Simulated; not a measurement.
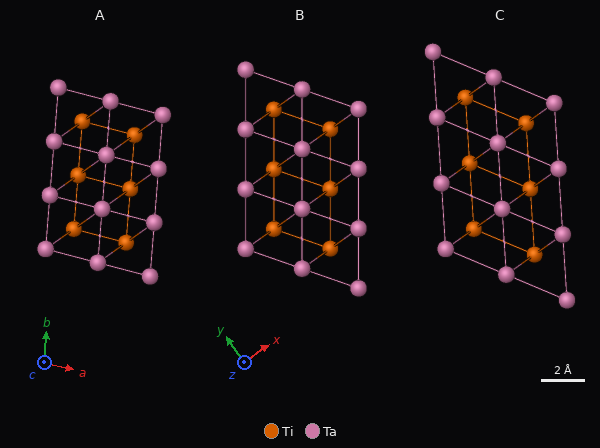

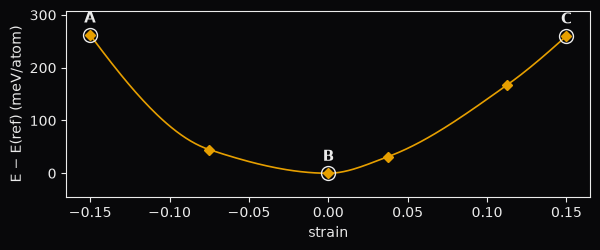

Crystalline TaTi (Cmmm): the cell is strained along y alone, with the atoms kept at their fractional coordinates. x, y and z are the Cartesian axes of the input. The lettered frames are marked on the plot. The picture is a ball-and-stick view of the cell of the calculation, repeated 2 × 3 × 2 with one cell outlined, seen along the c axis.

These are results of DFT PBEsol, scalar-relativistic, plane waves, PAW, not measurements. Set-up: plane-wave cutoff 420 eV; k-point mesh 18 × 18 × 10; occupations gaussian; smearing width 0.15 eV; no spin polarisation. Energies (free energies at the smearing named) are counted from the cell as listed in its source, which wasn't relaxed.

What does the scan show?

Answer. Of the computed points the lowest is at the strain 0.00, 0.0 meV/atom. The end points stand at 262.1 meV/atom (−0.15) and 260.3 meV/atom (0.15). The unrelaxed reference is under a pressure of −4.5 GPa, which tilts the curve. The distortion keeps the space group Cmmm. At the strain −0.15 the cell of the drawing goes a 2.819 → 2.546 Å, b 2.819 → 2.546 Å, γ 109.2° → 100.2°.

Timing: 6 of the runs behind this (PBEsol single point; inputs of 2 atoms) took 24 to 34 s of wall time each (median 29 s), on one thread (processor not recorded). The program was a development build.
